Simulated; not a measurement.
This input was run:

```
crystal:
  lattice:
    - [3.90874289, 0.0, 0.0]
    - [0.0, 3.90874289, 0.0]
    - [0.0, 0.0, 9.20247183]
  atoms:
    - { symbol: Gd, position: [0.0, 0.0, 0.0], spin: 7.0 }
    - { symbol: Bi, position: [0.5, 0.5, 0.7265] }
    - { symbol: Bi, position: [0.5, 0.5, 0.2735] }
    - { symbol: Br, position: [0.0, 0.0, 0.5] }
    - { symbol: O, position: [0.5, 0.0, 0.847] }
    - { symbol: O, position: [0.0, 0.5, 0.847] }
    - { symbol: O, position: [0.5, 0.0, 0.153] }
    - { symbol: O, position: [0.0, 0.5, 0.153] }
basis:
  ecutwfc: 500
kpoints:
  mp_grid: { grid: [6, 6, 2] }
hamiltonian:
  xc: r2scan
scf:
  occupations: { method: gaussian, width: 0.1 }
  lower_state_search: "off"
output:
  forces: true
  stress: true
  eigenvalues: true
  populations: true
  hubbard: { sites: [{ species: Gd, l: f }] }
magnetization:
  spin_polarized: true
```

Launched with:
```bash
dft run input.yaml --threads 8 --pin off --max-ram 14336MiB --backend cpu --events-out ev --progress --plain --runs-dir out
```

How will the Gd f shell be filled?

Counting eigenvalues over 0.6 as filled, Gd has 7 filled f states (f⁷), 7 up and 0 down; the eigenvalues sum to 7.1. The small eigenvalues come from mixing with neighbours' orbitals.

The run may have settled in a state above the lowest, so this need not be the ground state. The atoms aren't at rest in this cell (largest force 0.4 eV/Å), so the relaxed material can differ. The k mesh is coarse for this system. Spin-orbit coupling is left out, which matters for Bi and Gd. Open shells can settle in several states, and this one need not be the lowest.

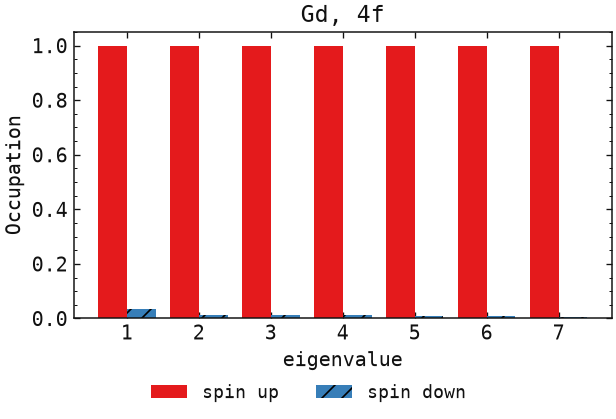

Eigenvalues of the local occupation matrix of the f shell (Löwdin-orthogonalised atomic projectors).

The r2SCAN single point behind this (8 atoms in its input) took 20 s (wall time) on 8 threads of Arm Neoverse V1, with a peak memory of 1.2 GiB. The host was shared, so the time is rough. The program was a development build.
